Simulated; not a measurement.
MgS

Input file:

```
crystal:
  lattice:
    - [0.0, 2.5485401997, 2.5485401997]
    - [2.5485401997, 0.0, 2.5485401997]
    - [2.5485401997, 2.5485401997, 0.0]
  atoms:
    - { symbol: S, position: [0.5, 0.5, 0.5] }
    - { symbol: Mg, position: [0.0, 0.0, 0.0] }
hamiltonian:
  xc: pbe0
  pseudopotentials: { kind: paw }
kpoints:
  mp_grid: { grid: [4, 4, 4] }
scf:
  occupations: { method: fermi_dirac, width: 0.05 }
output:
  forces: true
  stress: true
  eigenvalues: true
  write_density: true
  write_potential: true
  elf: true
  volumetric_format: npy
```

Command:

```sh
dft run input.yaml --threads 2 --pin off --max-ram 5632MiB --backend cpu --events-out ev --progress --plain --runs-dir out
```

Below, planes, directions and counts refer to the conventional cell (a = 5.10 Å, b = 5.10 Å, c = 5.10 Å, α = 90.00°, β = 90.00°, γ = 90.00°).

Space group Fm-3m; computed pressure about 6 GPa in this cell.

The calculation used Kohn-Sham DFT of a periodic cell, PBE0, built-in PAW.

In a PAW calculation such maps are meaningful between the atoms, not at the nuclei.

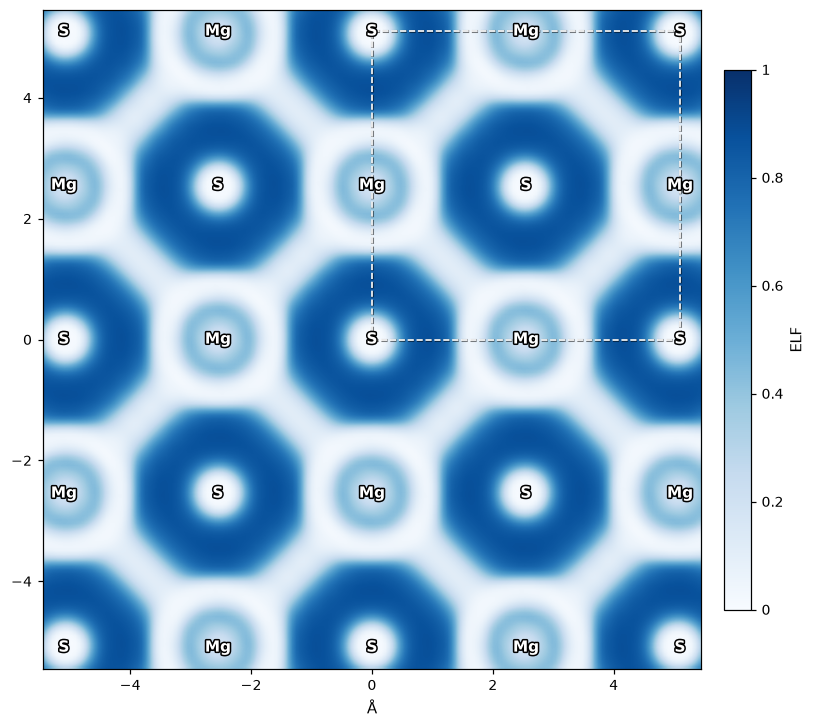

Figure 1. Electron localisation function on the (010) plane of the conventional cell.

### Read the bonding off the picture.

- The section cuts through S and Mg sites.
- Mg–S (2.55 Å): the ELF peaks at about 0.90 in the valence shell of S, 0.9 Å from its nucleus, and falls to about 0.05 next to Mg: a largely ionic contact.

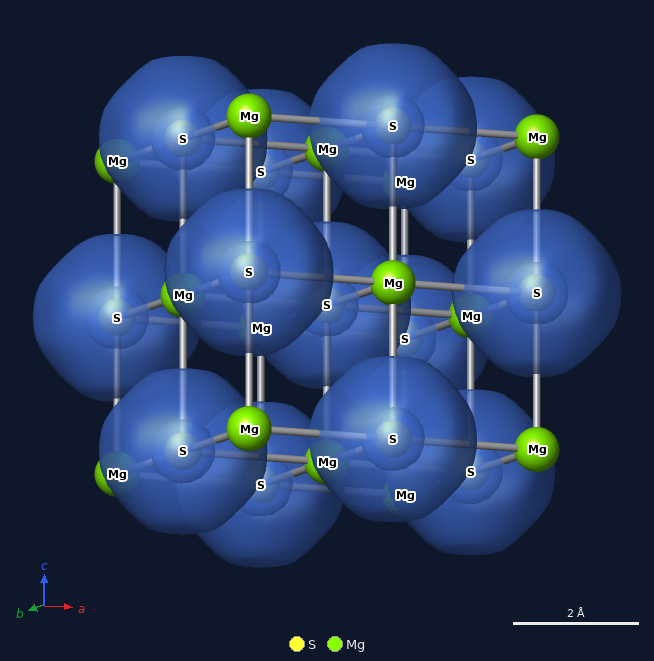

Figure 2. Isosurface of the electron localisation function at 0.65 (blue), seen at an oblique angle. Only the valence region is drawn (cores and ρ < 0.01 e/Å³ removed). Sticks mark near contacts.

### Identify the bonds, lone pairs and shells in this picture.

The ELF exceeds this value in four regions wrapped around S (the valence shell of each), counted in one cell of 8 atoms. Any copies at cell faces, edges or corners count once.

### Does the calculation make it a metal, or give it a gap?

It is gapped, with a Kohn–Sham gap of 4.7 eV on the k-point mesh, an upper bound to the gap of this method.

Cost: a run of the PBE0 single point behind this (2 atoms in its input) needed 3.6 s on 2 threads of Arm Neoverse V1, with a peak memory of 0.44 GiB. The host was shared, so the time is rough. The program was a development build.
